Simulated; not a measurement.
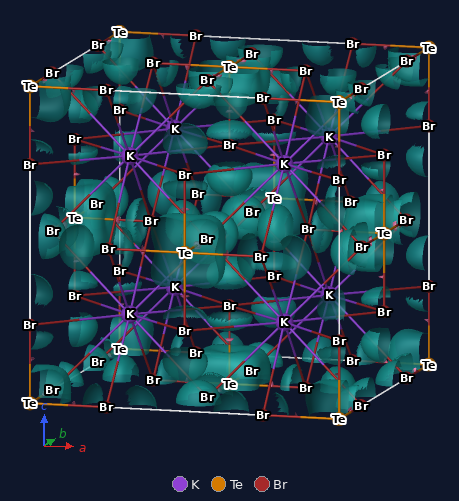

Figure. K₂TeBr₆. Where the extra electron sits when 0.5 electron is added to the 9-atom cell of the calculation (uniform compensating background, atoms fixed); the change of density for each carrier, counted positive where the carrier is: teal surfaces at +0.008 and pink ones at −0.008 1/Å³, in the conventional cell seen slightly off an axis (the regions close to the nuclei are left out). Cores are masked to 1.0 Å (K), 0.9 Å (Te) and 0.8 Å (Br).

Space group Fm-3m; not relaxed (largest force 0.7 eV/Å); the calculation finds a residual pressure of about 2 GPa at this fixed cell.

These are results of DFT PBE, scalar-relativistic, plane waves, PAW, not measurements.

In a PAW calculation such maps are meaningful between the atoms, not at the nuclei.

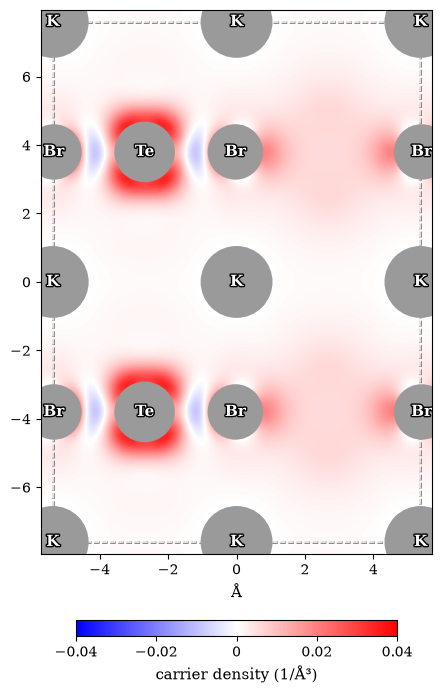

Second picture: a map on the (011) plane of the conventional cell, with grey discs over the atomic cores.

### Describe the change of density.

Summed over atomic cells sized by the Bader volumes, the added electron divides as Br about 80 %, Te about 15 % and K little; the most favoured element is Te, which fills less than 10 % of the volume.
- Over the whole cell, outside the cores, it is densest at the edge of the masked core of Te.
- The counter-flow of charge adds up to under 0.1 e for each carrier.
- These are shares of the net change, screening included; the states that take the carrier can be more concentrated.

Run times: 75 s (electron) and 78 s (base cell), on 2 threads of AMD EPYC (Zen 3) (shared host).
